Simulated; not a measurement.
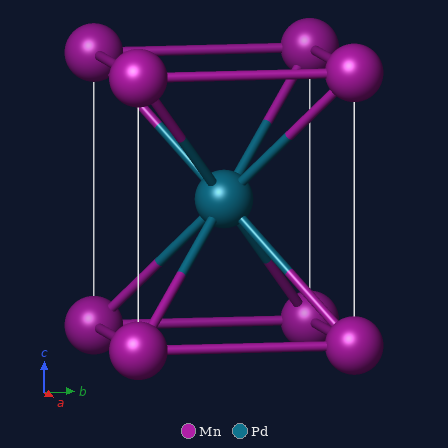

System: MnPd, space group P4/mmm (No. 123). The picture shows the cell.

The given structure:
```xyz
2
Lattice="2.8770 0.0000 0.0000 0.0000 2.8770 0.0000 0.0000 0.0000 3.5850" Properties=species:S:1:pos:R:3 pbc="T T T"
Mn    0.0000    0.0000    0.0000
Pd    1.4385    1.4385    1.7925
```

Method: plane-wave density functional theory, PAW datasets, Gaussian smearing 0.05 eV: exchange couplings of a collinear magnet by the force theorem, energy is minus the sum of J e_i.e_j over ordered pairs of unit vectors (each pair twice, positive J parallel). Level: PBE, collinear spin. The state reached is ferromagnetic.

```json
{"setting": "PAW set", "value": "soft_2"}
{"setting": "wave cutoff", "value": "420 eV"}
{"setting": "k mesh", "value": "10×10×8"}
```

Predict the exchange couplings J of atom 1 (Mn) to its nearest 10 shells of magnetic neighbours. The cases: 2.88 Å; 3.58 Å; 4.07 Å; 4.60 Å; 5.42 Å; 5.75 Å; 6.43 Å; 6.78 Å; 7.17 Å; 7.37 Å.

The nearest shell has J = −27 meV, which favours antiparallel moments. The least value, −27.0 meV, is that of 2.88 Å, and the largest, 21.2 meV, that of 3.58 Å. The partner atom is 1 in every case.

```
neighbour shell  exchange coupling J (meV)  number of such neighbours  partner atom
         2.88 Å                      -27.0                          4             1
         3.58 Å                       21.2                          2             1
         4.07 Å                        2.1                          4             1
         4.60 Å                       -1.6                          8             1
         5.42 Å                       -0.5                          8             1
         5.75 Å                        1.2                          4             1
         6.43 Å                        0.3                          8             1
         6.78 Å                       -0.3                          8             1
         7.17 Å                        0.6                          2             1
         7.37 Å                        0.1                         16             1
```

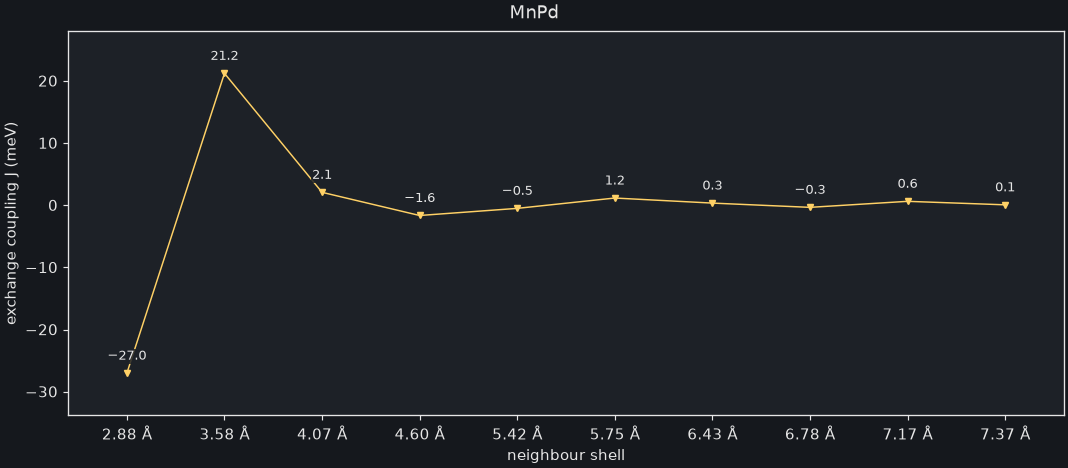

Caveats: a known weakness of the program can leave such a cell on a higher state; couplings not converged in the mesh.

The PBE single point behind this (2 atoms in its input) needed 61 s (wall time) on 4 threads of AMD EPYC 7R43 (Zen 3), with a peak memory of 0.99 GiB. Command: `dft run input.yaml --threads 4 --pin off --max-ram 9216MiB --backend cpu --events-out ev --progress --plain --runs-dir out`. The host was shared, so the time is rough. The program was a development build.
